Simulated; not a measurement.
**B$_{4}$P$_{4}$O$_{17}$ (cell with a defect): density, localisation and related maps**

```
CELL_PARAMETERS angstrom
4.43554 -4.43554 0.00000
-4.43554 -4.43554 0.00000
0.00000 0.00000 -6.70772
ATOMIC_POSITIONS crystal
B 0.24245 0.24070 0.26036
B 0.74249 0.28457 0.75040
B 0.74324 0.75492 0.21732
B 0.25581 0.77265 0.77735
P 0.52375 0.00133 0.50141
P 0.96845 0.02241 0.99720
P 0.03867 0.50582 0.54333
P 0.47331 0.50529 0.00617
O 0.09002 0.31059 0.41669
O 0.54052 0.33726 0.84941
O 0.61602 0.80444 0.39414
O 0.05102 0.85242 0.85051
O 0.70921 0.09929 0.62134
O 0.14420 0.06424 0.15278
O 0.21488 0.55586 0.69466
O 0.66564 0.55249 0.13700
O 0.91621 0.23467 0.89040
O 0.44249 0.17125 0.35309
O 0.41197 0.72980 0.92858
O 0.96413 0.68523 0.23849
O 0.28433 0.41755 0.12558
O 0.81538 0.47235 0.63413
O 0.75234 0.94309 0.08383
O 0.33894 0.93199 0.63627
O 0.04675 0.73031 0.43258
```

Computed with DFT PBE, scalar-relativistic, plane waves, PAW.

Core electrons are frozen (PAW), and the valence fields are smoothed inside the atomic spheres.

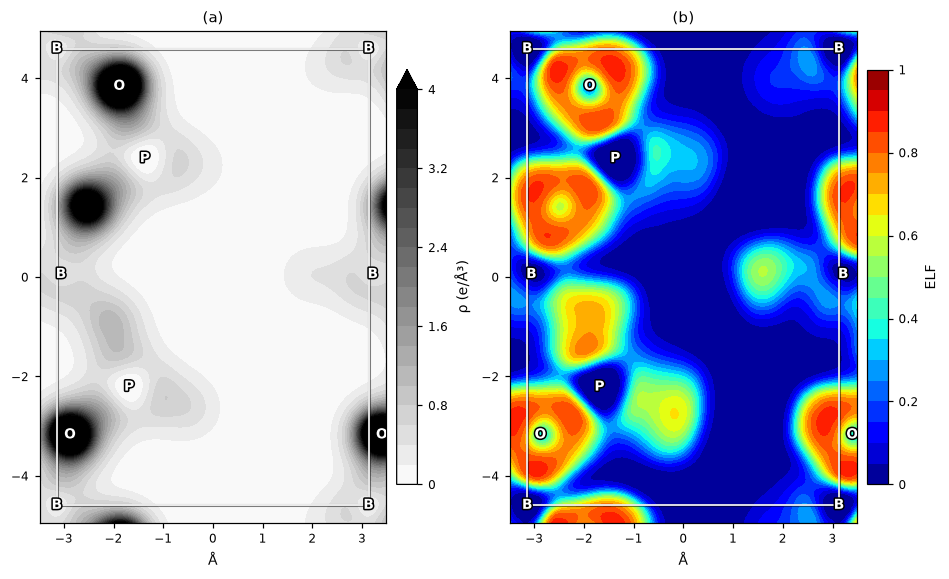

Figure 1. (a) valence pseudo-density; (b) electron localisation function on the (011) plane of the calculation cell.

Q: What do the fields say about this system?

A:
- Atoms in the plane: B, P and O.
- Atoms just off the plane (O, 0.3 Å away) can leave unmarked features too.
- B–O (1.45 Å): the density is about 1.7 e/Å³ at the midpoint; the ELF peaks at about 0.90 between the atoms; a polar covalent bond.
- P–O (1.54 Å): ρ is about 1.7 e/Å³ halfway; the ELF peaks at about 0.85 between the atoms, as expected for a polar covalent bond.
- Between the atoms the lowest density in this plane is 0.005 e/Å³.
- The ELF also peaks beside O, away from the bonds: lone-pair regions.

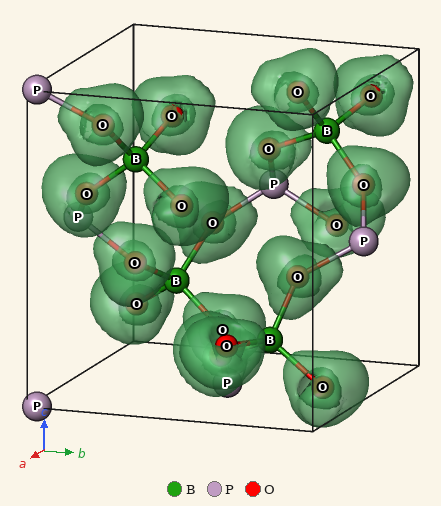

Figure 2. Isosurface of the electron localisation function at 0.75 (green), seen slightly off an axis. Only the valence region is drawn (cores and ρ < 0.01 e/Å³ removed). Sticks mark near contacts.

Q: Identify the bonds, lone pairs and shells in this picture.

A: The surface consists of 17 regions on O in which the atom's valence shell and bonds are merged, counted in one cell of 25 atoms. Regions shared between cells count once. Along the contacts the grid gives the following. O–O (1.43 Å): the ELF peaks at about 0.75 between the atoms. B–O (1.44 Å): the ELF peaks at about 0.90 between the atoms, as expected for a shared but strongly polarised pair.

Q: Does the calculation give a band gap?

A: It is gapped, with a Kohn–Sham gap of 5.1 eV at the computed k-points, an upper bound to the gap of this method.

Cost: the PBE relaxation behind this (25 atoms in its input) took 44 s of wall time on 4 threads of AMD EPYC 9R45 (Zen 5), with a peak memory of 0.79 GiB. Command: `dft run input.yaml --threads 4 --pin off --max-ram 8192MiB --backend cpu --events-out ev --progress --plain --runs-dir out`. The host was shared, so the time is rough. The program was a development build.
